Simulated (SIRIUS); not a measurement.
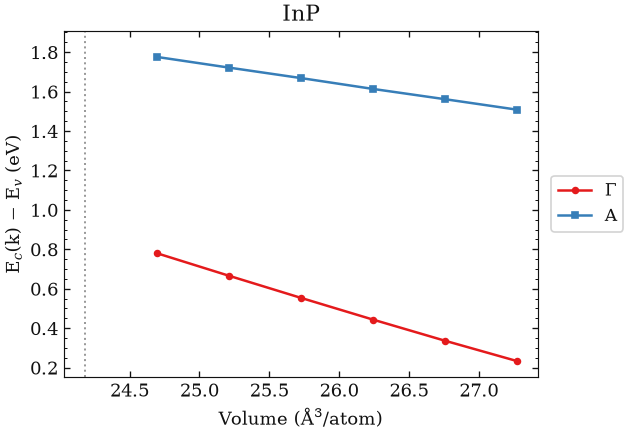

Lowest conduction level at each named k point, counted from the valence-band top at Γ. One run is left out (dotted line).

System: wurtzite InP, space group P6_3mc (No. 186), 4 atoms in the cell. The cell is scaled at fixed shape and fractional positions. At 25.73 Å³/atom, a = 4.168 Å, c = 6.840 Å (hexagonal axes). SIRIUS 7.12.0; PBEsol, all-electron FP-LAPW, no spin polarisation, no spin-orbit coupling, 7×7×4 k mesh, Fermi-Dirac smearing of 0.05 eV.

| volume | Γ (eV) | A (eV) |
| --- | --- | --- |
| 24.70 Å³/atom | 0.78 | 1.78 |
| 25.21 Å³/atom | 0.67 | 1.72 |
| 25.73 Å³/atom | 0.55 | 1.67 |
| 26.24 Å³/atom | 0.44 | 1.61 |
| 26.76 Å³/atom | 0.34 | 1.56 |
| 27.27 Å³/atom | 0.23 | 1.51 |

> Fill in the row for 24.18 Å³/atom.

Fits through the other points against the logarithm of the volume give 0.89 eV at Γ and 1.83 eV at A (straight lines). The run itself gives 0.90 and 1.83 eV, within 0.01 eV of the estimates.

> Which of these conduction levels is lowest, and does that change?

The lowest is the one at Γ, over the whole range, so among these points the gap stays direct.

Spin-orbit coupling is left out, which matters for In. LDA, GGA and most meta-GGA functionals understate gaps. The usual form of InP is zincblende.

Wall-clock times with 4 atoms in the input: PBEsol equation of state (6 runs), 2.5 to 2.8 min each; PBEsol single point, 2.8 min. They ran on one thread of Arm Neoverse V1. The times give a sense of scale, and aren't a controlled comparison. The hosts were shared, so the times are rough.
